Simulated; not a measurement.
System: KYS2, space group R-3m (No. 166), 4 atoms in the primitive cell, relaxed with r2SCAN; a = 4.044 Å, c = 21.940 Å (hexagonal axes). Starting point: PBE, built-in PAW set, no spin polarisation, no spin-orbit coupling, 4×4×4 k mesh, 420 eV cutoff, fixed occupations. Many-body step: G0W0 with empty bands 309, screening cutoff 120 eV and frequency treatment contour deformation.

In PBE the smallest gap over these k points is 2.34 eV, with direct gaps of 3.02 eV at F, 3.48 eV at Γ and 3.52 eV at L.

What does G0W0 give?

Over the k points that were corrected, the smallest gap goes from 2.34 eV in PBE (Γ to F) to 3.74 eV in G0W0 (Γ to F), a change of +1.40 eV (+60 %). Counted from the valence top, the lowest empty level moves by +1.40 eV at F, +1.67 eV at Γ and +1.49 eV at L; over the 11 points that were corrected the shifts run from +1.40 to +1.67 eV: a spread of 0.27 eV on a mean of 1.54 eV, so one scissor shift describes this level only roughly. The quasiparticle weight (renormalisation factor) lies between 0.75 and 0.79 for the top filled and first empty levels.

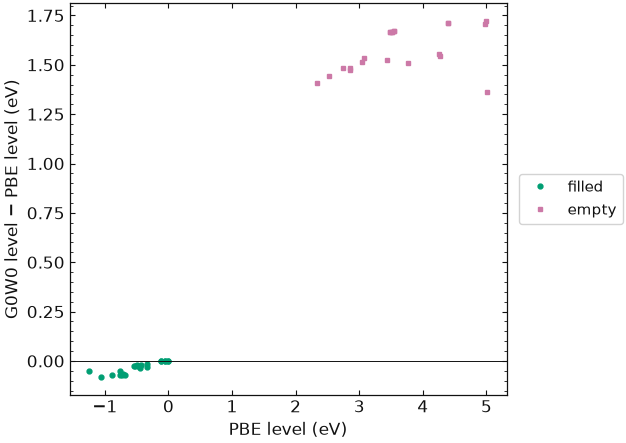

Change of each level from PBE to G0W0 against its PBE energy, both sets counted from their own valence top.

| k point | PBE direct gap (eV) | G0W0 direct gap (eV) |
| --- | --- | --- |
| F | 3.02 | 4.50 |
| Γ | 3.48 | 5.15 |
| L | 3.52 | 5.07 |

The k mesh is coarse (spacing up to 0.45 Å⁻¹), so the values aren't converged. Bands, cutoffs and mesh are finite, so these values aren't at the basis limit.

Timing: the run behind this (4 atoms in its input) took 2.4 min of wall time on 2 threads (processor not recorded). The command was `dft run input.yaml --threads 2 --pin off --max-ram 2211MiB --backend cpu --events-out ev --progress --plain --runs-dir out`. The program was a development build.
